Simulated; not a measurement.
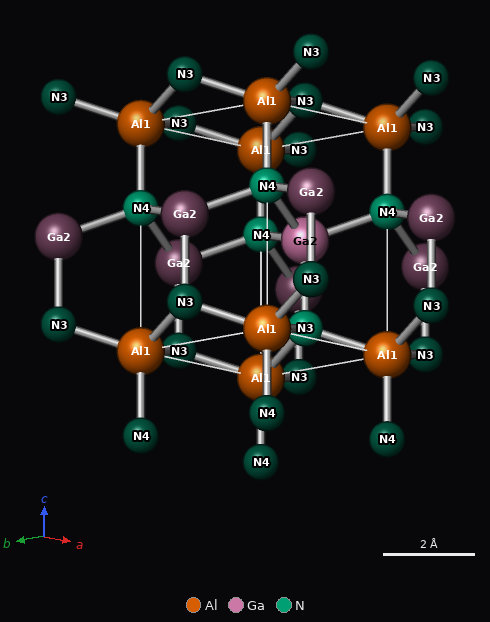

Fig. 1: The input geometry of run 1 (ball-and-stick view of the cell of the calculation, seen at an oblique angle; neighbours outside the cell are drawn fainter; atoms are numbered from 1 in the order of the input). An atom can appear more than once, as a periodic image. Near neighbours in the periodic cell (some may lie outside the picture): Al has 4 N at 1.91 to 1.99 Å; Ga has 4 N at 1.95 to 2.06 Å; N has 3 Al at 1.91 Å and 1 Ga at 2.06 Å; N has 1 Al at 1.99 Å and 3 Ga at 1.95 Å.

## What a change does: single-point calculation on AlGaN2

System: AlGaN2 (P3m1, 4 atoms in the cell).
Method of run 1: DFT r2SCAN, scalar-relativistic, plane waves, PAW, no spin polarisation.

The structure derives from a Materials Project entry. Text and figures count atoms from 1; the logs count them from 0 in places.

## The input, run 1
```yaml
crystal:
  lattice:
    - [3.1452826441, 0.0, 0.0]
    - [-1.572641322, 2.7238946719, 0.0]
    - [0.0, 0.0, 5.3517384165]
  atoms:
    - { symbol: Al, position: [0.0, 0.0, 0.99926377] }
    - { symbol: Ga, position: [0.6666666667, 0.3333333333, 0.49717421] }
    - { symbol: "N", position: [0.6666666667, 0.3333333333, 0.11180364] }
    - { symbol: "N", position: [0.0, 0.0, 0.62815839] }
basis:
  ecutwfc: 500
kpoints:
  mp_grid: { grid: [12, 12, 6] }
hamiltonian:
  xc: r2scan
scf:
  occupations: { method: gaussian, width: 0.05 }
output:
  forces: true
  stress: true
  eigenvalues: true
```

Command:
```bash
dft run input.yaml --threads 1 --pin off --max-ram 2560MiB --backend cpu --events-out ev --progress --plain --runs-dir out
```

Hardware: 1 thread of Intel Xeon @ 2.50GHz (Skylake/Cascade Lake), 189 GiB of memory available, shared host.

## Output, shortened to warnings, some set-up lines, iterations and results (run 1)
```
Basis set: ecut = 500 eV, 1135 PW (Γ), exchange–correlation on 96×96×160 points (64 copies of the dense FFT grid, shifted against one another)
Symmetry: 6 space group operations
k-points: 100 of 864 (time reversal used)
Initial density: superposition of atomic densities (neutral atoms: chi_scale 0, normalization atom), corrected by the library's trained network
[...]
SCF iter   1: F=—  HF=-5104.607358 eV  |F-HF|=—  |Δ(HF+E_count)|=         —  Δρ=9.74e-3  dr2=2.60e-2  dr2_τ=2.16e-1  ethr=1.77e-3  ⟨swp⟩=5.3  Hψ=8513  notcnv=0
SCF iter   2: F=—  HF=-5104.696950 eV  |F-HF|=—  |Δ(HF+E_count)|=   8.96e-2  Δρ=4.43e-3  dr2=5.54e-3  dr2_τ=2.35e-4  ethr=1.00e-4  ⟨swp⟩=2.2  Hψ=4225  notcnv=0
SCF iter   3: F=—  HF=-5104.696625 eV  |F-HF|=—  |Δ(HF+E_count)|=   3.24e-4  Δρ=2.74e-3  dr2=1.44e-3  dr2_τ=1.10e-4  ethr=2.13e-5  ⟨swp⟩=2.0  Hψ=3229  notcnv=0
SCF iter   4: F=—  HF=-5104.696583 eV  |F-HF|=—  |Δ(HF+E_count)|=   4.24e-5  Δρ=7.49e-4  dr2=2.88e-4  dr2_τ=6.05e-5  ethr=5.55e-6  ⟨swp⟩=2.3  Hψ=2573  notcnv=0
SCF iter   5: F=—  HF=-5104.696528 eV  |F-HF|=—  |Δ(HF+E_count)|=   5.52e-5  Δρ=1.91e-4  dr2=1.71e-5  dr2_τ=2.22e-6  ethr=1.11e-6  ⟨swp⟩=2.0  Hψ=2752  notcnv=0
SCF iter   6: F=—  HF=-5104.696525 eV  |F-HF|=—  |Δ(HF+E_count)|=   2.76e-6  Δρ=5.98e-5  dr2=1.20e-6  dr2_τ=1.55e-7  ethr=6.56e-8  ⟨swp⟩=2.1  Hψ=2285  notcnv=0
SCF iter   7: F=—  HF=-5104.696525 eV  |F-HF|=—  |Δ(HF+E_count)|=   1.96e-8  Δρ=2.69e-5  dr2=2.39e-7  dr2_τ=9.09e-9  ethr=4.63e-9  ⟨swp⟩=2.0  Hψ=2325  notcnv=0
SCF iter   8: F=-5104.696525 eV  HF=-5104.696525 eV  |F-HF|=7.68e-10  |Δ(HF+E_count)|=   2.48e-8  Δρ=4.56e-6  dr2=3.59e-9  dr2_τ=1.55e-10  ethr=3.85e-10  ⟨swp⟩=4.0  Hψ=5569  …
SCF 1 converged in 8 iterations: F = -5104.696525 eV  dr2 = 3.59e-9
SCF converged after 8 iterations
Free energy (F): -5104.696525 eV
Harris-Foulkes:  -5104.696525 eV  (|F-HF|=7.68e-10)
Internal energy: -5104.696525 eV  (E = F + TS)
E sigma→0 (E₀):  -5104.696525 eV
Fermi energy:    9.155982 eV
--- Per-component energies (eV) ---
  E_band       = -26.470147
  E_kinetic    = 403.440833
  E_local      = -2625.400388  (includes V_loc(G=0)·N_el)
  E_nonlocal   = 530.104954
  E_hartree    = 1193.887350
  E_xc         = -219.210378
  E_vxc        = -260.900533  (∫ρ·V_xc dr)
  E_paw        = -2739.459590  (= ΣΔE_a)
  E_vpaw       = -475.692540  (= ΣTr[D̂ρ^β])
  E_aug_tail   = -0.000003  (compensation charges beyond the density's cutoff)
  E_vtau       = 14.204173  (kinetic-family band-sum trace: ∫τ·v_τ [+ j·A + Jᵃ·Aᵃ] dr)
  E_ewald      = -1647.286996
  E_core_change = -0.772307  (= ΣΔE_core)
  E_smearing   = -0.000000  (= −TS)
  E_closure    = -0.000000  (closes the sum)
  Σ components = -5104.696525   (vs F -5104.696525, Δ=0.00e0)
--- Forces (eV/Å), atoms counted from 1 ---
  atom   1  Al     0.00000000    -0.00000000    -0.30177263
  atom   2  Ga    -0.00000000     0.00000000    -0.21993424
  atom   3  N      0.00000000     0.00000000     0.27133423
  atom   4  N      0.00000000    -0.00000000     0.25010736
  max |Σ_I F_I| component: 2.65e-4 eV/Å
--- Stress (GPa, compression-positive) ---
       -3.180219       0.000000      -0.000000
        0.000000      -3.180219      -0.000000
       -0.000000      -0.000000     -19.505725
  P = ⅓ Tr σ = -8.6221 GPa (-86.221 kbar)
```

Run 2 used a changed input.

## The two runs side by side

```tsv
quantity	run 1	run 2
outcome	converged	converged
free energy per atom (eV)	−1276.1741	−1276.2001
gap on the mesh (eV)	2.81	3.63
pressure (GPa)	−8.62	5.09
volume per atom (Å³)	11.46	10.64
largest force (eV/Å)	0.302	0.459
SCF iterations	8	8
irreducible k-points	100	100
plane waves at Γ	1135	1087
wall time (shared host)	22 s	27 s
```

What was changed in the input?

The change (lines with − go, lines with + come):
```diff
-    - [0.0, 0.0, 5.3517384165]
+    - [0.0, 0.0, 4.9694713867]
```

With the same functional and potentials, run 2 lies 25.9 meV per atom lower. The gap on the mesh goes from 2.81 to 3.63 eV. The pressure goes from −8.62 to 5.09 GPa. The largest force goes from 0.302 to 0.459 eV/Å. The volume per atom goes from 11.46 to 10.64 Å³. The number of SCF iterations is the same. The plane waves at Γ go from 1135 to 1087.

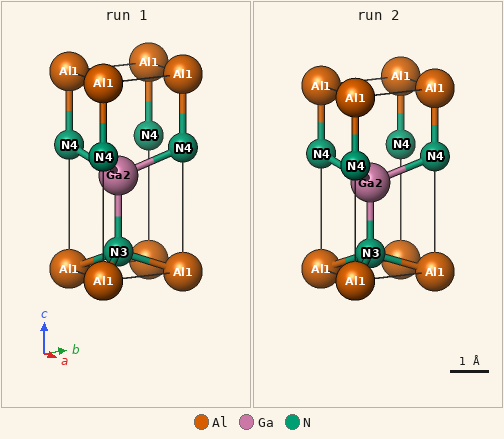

Fig. 2: The two input geometries at one scale (ball-and-stick view of the cell of the calculation, seen slightly off an axis). No atom moves by more than 0.005 Å relative to the cell. The volume changes by −7.1 %, with a = b stay at 3.145 Å, c 5.352 → 4.969 Å (−7.1 %). Among the contacts that change: Ga2–N3 2.062 → 1.915 Å, Al1–N4 1.986 → 1.844 Å, Ga2–N4 1.947 → 1.929 Å, Al1–N3 1.913 → 1.900 Å.

## Output, shortened to warnings, some set-up lines, iterations and results (run 2)
```
Basis set: ecut = 500 eV, 1087 PW (Γ), exchange–correlation on 96×96×160 points (64 copies of the dense FFT grid, shifted against one another)
Symmetry: 6 space group operations
k-points: 100 of 864 (time reversal used)
Initial density: superposition of atomic densities (neutral atoms: chi_scale 0, normalization atom), corrected by the library's trained network
[...]
SCF iter   1: F=—  HF=-5104.696090 eV  |F-HF|=—  |Δ(HF+E_count)|=         —  Δρ=1.00e-2  dr2=2.62e-2  dr2_τ=2.67e-1  ethr=1.77e-3  ⟨swp⟩=5.3  Hψ=8622  notcnv=0
SCF iter   2: F=—  HF=-5104.800791 eV  |F-HF|=—  |Δ(HF+E_count)|=   1.05e-1  Δρ=4.56e-3  dr2=5.53e-3  dr2_τ=2.08e-4  ethr=1.01e-4  ⟨swp⟩=2.2  Hψ=4221  notcnv=0
SCF iter   3: F=—  HF=-5104.800413 eV  |F-HF|=—  |Δ(HF+E_count)|=   3.78e-4  Δρ=2.84e-3  dr2=1.33e-3  dr2_τ=1.02e-4  ethr=2.13e-5  ⟨swp⟩=2.0  Hψ=3247  notcnv=0
SCF iter   4: F=—  HF=-5104.800330 eV  |F-HF|=—  |Δ(HF+E_count)|=   8.28e-5  Δρ=5.57e-4  dr2=1.24e-4  dr2_τ=4.09e-5  ethr=5.12e-6  ⟨swp⟩=3.0  Hψ=3015  notcnv=0
SCF iter   5: F=—  HF=-5104.800317 eV  |F-HF|=—  |Δ(HF+E_count)|=   1.38e-5  Δρ=1.42e-4  dr2=7.99e-6  dr2_τ=8.82e-7  ethr=4.76e-7  ⟨swp⟩=2.0  Hψ=2710  notcnv=0
SCF iter   6: F=—  HF=-5104.800314 eV  |F-HF|=—  |Δ(HF+E_count)|=   2.50e-6  Δρ=5.62e-5  dr2=1.07e-6  dr2_τ=1.84e-7  ethr=3.07e-8  ⟨swp⟩=2.0  Hψ=2800  notcnv=0
SCF iter   7: F=—  HF=-5104.800314 eV  |F-HF|=—  |Δ(HF+E_count)|=   7.16e-8  Δρ=2.33e-5  dr2=1.52e-7  dr2_τ=8.80e-9  ethr=4.11e-9  ⟨swp⟩=2.0  Hψ=2324  notcnv=0
SCF iter   8: F=-5104.800314 eV  HF=-5104.800314 eV  |F-HF|=3.47e-10  |Δ(HF+E_count)|=   1.51e-8  Δρ=3.23e-6  dr2=1.47e-9  dr2_τ=1.34e-10  ethr=3.85e-10  ⟨swp⟩=4.0  Hψ=5436  …
SCF 1 converged in 8 iterations: F = -5104.800314 eV  dr2 = 1.47e-9
SCF converged after 8 iterations
Free energy (F): -5104.800314 eV
Harris-Foulkes:  -5104.800314 eV  (|F-HF|=3.47e-10)
Internal energy: -5104.800314 eV  (E = F + TS)
E sigma→0 (E₀):  -5104.800314 eV
Fermi energy:    10.401786 eV
--- Per-component energies (eV) ---
  E_band       = -4.304762
  E_kinetic    = 409.866621
  E_local      = -2531.799472  (includes V_loc(G=0)·N_el)
  E_nonlocal   = 531.098220
  E_hartree    = 1156.009819
  E_xc         = -221.391891
  E_vxc        = -263.843426  (∫ρ·V_xc dr)
  E_paw        = -2739.917887  (= ΣΔE_a)
  E_vpaw       = -475.916501  (= ΣTr[D̂ρ^β])
  E_aug_tail   = -0.000005  (compensation charges beyond the density's cutoff)
  E_vtau       = 14.270753  (kinetic-family band-sum trace: ∫τ·v_τ [+ j·A + Jᵃ·Aᵃ] dr)
  E_ewald      = -1707.893410
  E_core_change = -0.772307  (= ΣΔE_core)
  E_smearing   = -0.000000  (= −TS)
  E_closure    = -0.000000  (closes the sum)
  Σ components = -5104.800314   (vs F -5104.800314, Δ=0.00e0)
--- Forces (eV/Å), atoms counted from 1 ---
  atom   1  Al     0.00000000     0.00000000     0.37994168
  atom   2  Ga     0.00000000    -0.00000000     0.34076229
  atom   3  N     -0.00000000     0.00000000    -0.26179999
  atom   4  N     -0.00000000     0.00000000    -0.45882061
  max |Σ_I F_I| component: 8.34e-5 eV/Å
--- Stress (GPa, compression-positive) ---
        1.302273       0.000000      -0.000000
        0.000000       1.302273      -0.000000
       -0.000000      -0.000000      12.667029
  P = ⅓ Tr σ = 5.0905 GPa (50.905 kbar)
```
